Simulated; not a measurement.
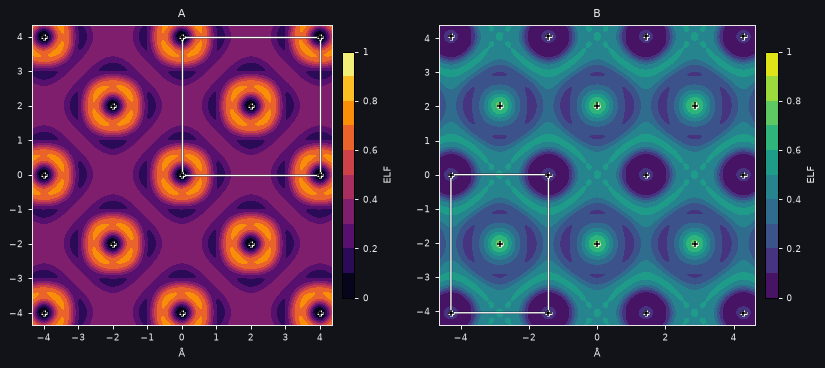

The ELF of 2 systems, each on a plane through atoms (crosses mark nuclei in the plane).

Theory: DFT PBEsol, scalar-relativistic, plane waves, PAW.

System 1: W, the (001) plane of the conventional cell. Space group Fm-3m.

```
W
1.0
     3.99799    0.00000    0.00000
     0.00000    3.99799    0.00000
     0.00000    0.00000    3.99799
W
4
Direct
  0.00000 0.00000 0.00000
  0.50000 0.50000 0.00000
  0.50000 0.00000 0.50000
  0.00000 0.50000 0.50000
```

System 2: AlNi, the (011̄) plane of the standardised cell. Space group P4/mmm; a cell that goes back to a database of computed crystals (as listed there, or changed since), not necessarily the ambient phase; computed without spin polarisation.

```
Al Ni
1.0
     2.02133   -2.02135    0.00000
     2.02133    2.02135    0.00000
     0.00000    0.00000    2.86941
Al Ni
1 1
Direct
  0.00000 0.00000 0.00000
  0.50000 0.50000 0.50000
```

Question: Which map belongs to which system?

Answer: Panel A is system 1, W: the plane holds W. W–W (2.83 Å): the ELF is about 0.35 at the midpoint. Panel B is system 2, AlNi: the plane holds Al and Ni. Al–Ni (2.48 Å): the ELF is about 0.40 at the midpoint.

Time and hardware: of two timed runs behind this (PBEsol cell relaxation), the shorter needed 9.3 s of wall time and the longer 1.9 min, on one thread of Intel Xeon Platinum 8259CL (Skylake/Cascade Lake). The hosts were shared, so the times are rough. The program was a development build.
